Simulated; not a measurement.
Start from this file.

```yaml
crystal:
  lattice:
    - [5.57009, 0.00000, 0.00000]
    - [0.00000, 6.47335, 0.00000]
    - [0.00000, 0.00000, 4.25800]
  atoms:
    - { symbol: Cs, position: [0.50000, 0.00000, 0.50000] }
    - { symbol: Au, position: [0.00000, 0.00000, 0.00000] }
    - { symbol: Cs, position: [0.00000, 0.50000, 0.50000] }
    - { symbol: Au, position: [0.50000, 0.50000, 0.00000] }
```

### What would you see if this were drawn?

The material is CsAu. It is base-centred orthorhombic, space group Cmmm (No. 65). It has 4 atoms to the cell (2 Cs, 2 Au). Within bonding distance, the neighbour counts come to Cs 8 and Au 8.

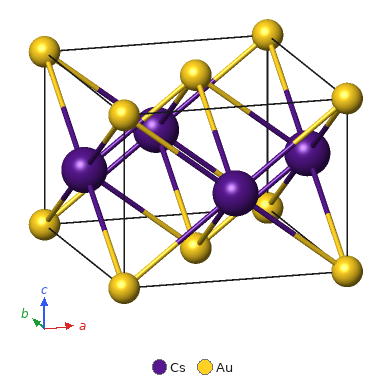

A ball-and-stick rendering, viewed slightly off an axis. The conventional unit cell is drawn as a box.

Its origin is a measured structure from the Crystallography Open Database. The cell was then strained or its atoms displaced on purpose. The program was used for an electronic-structure calculation on it.

Time and hardware: the r2SCAN single point behind this (2 atoms in its input) took 12 s on one thread of Arm Neoverse V1, with a peak memory of 0.51 GiB. The host was shared, and the program was a development build.
